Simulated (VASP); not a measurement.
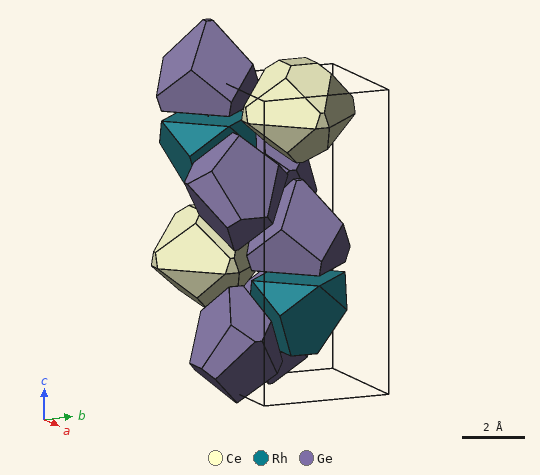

Computed Voronoi cells of the atoms in the unit cell of CeGe3Rh (space group I4mm (No. 107), a = 4.404 Å, b = 4.404 Å, c = 10.053 Å, α = 90.00°, β = 90.00°, γ = 90.00°), coloured by the element inside, shrunk a little to part them. Source: a cell listed in the Materials Project, as set up for an electronic-structure calculation.

```
site  Wyckoff       x       y       z
  Ce       2a  0.0000  0.0000  0.4222
  Rh       2a  0.5000  0.5000  0.2613
 Ge1       2a  0.5000  0.5000  0.4993
 Ge2       4b  0.0000  0.5000  0.1580
```

What share of the volume falls to each element, and how large are the cells?

Ce: 25.0 Å³ per atom, 26 % of the volume; Ge: 18.7 Å³ per atom, 57 % of the volume; Rh: 16.5 Å³ per atom, 17 % of the volume. The partition uses no radii, so it reflects positions alone and not ionic sizes.

The PBE single point behind this (5 atoms in its input) took 28 min of wall time on one MPI rank of AMD EPYC 9R45 (Zen 5). The command was `mpirun -np 1 vasp_std > vasp.out`. The host was shared with other jobs, which can slow a run.
